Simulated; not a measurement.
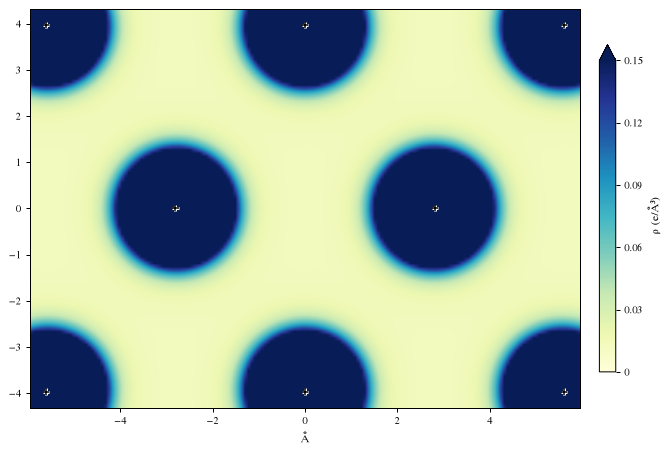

The valence pseudo-density on a plane through atoms (crosses mark nuclei in the plane).

Level of theory: DFT PBEsol, scalar-relativistic, plane waves, PAW.

Candidates:
A. ZrC, a = 3.42 Å, b = 3.42 Å, c = 4.45 Å, α = 90.00°, β = 90.00°, γ = 90.00°. Space group I4/mmm.
B. SrC$_{2}$, a = 4.05 Å, b = 4.05 Å, c = 6.74 Å, α = 90.00°, β = 90.00°, γ = 90.00°. Space group I4/mmm.
C. Rb, a = 5.61 Å, b = 5.61 Å, c = 5.61 Å, α = 90.00°, β = 90.00°, γ = 90.00°. Space group Im-3m; computed without spin polarisation.

### Which candidate gave the map?

Candidate C: Rb on the (011) plane of the conventional cell, which holds Rb. Rb–Rb (4.86 Å): the density is about 0.01 e/Å³ at the midpoint.

Time and hardware: 3 timed runs behind this took 5 to 35 s of wall time each, on one thread of Arm Neoverse N1 or Arm Neoverse V1. The hosts were shared, so the times are rough. The program was a development build.
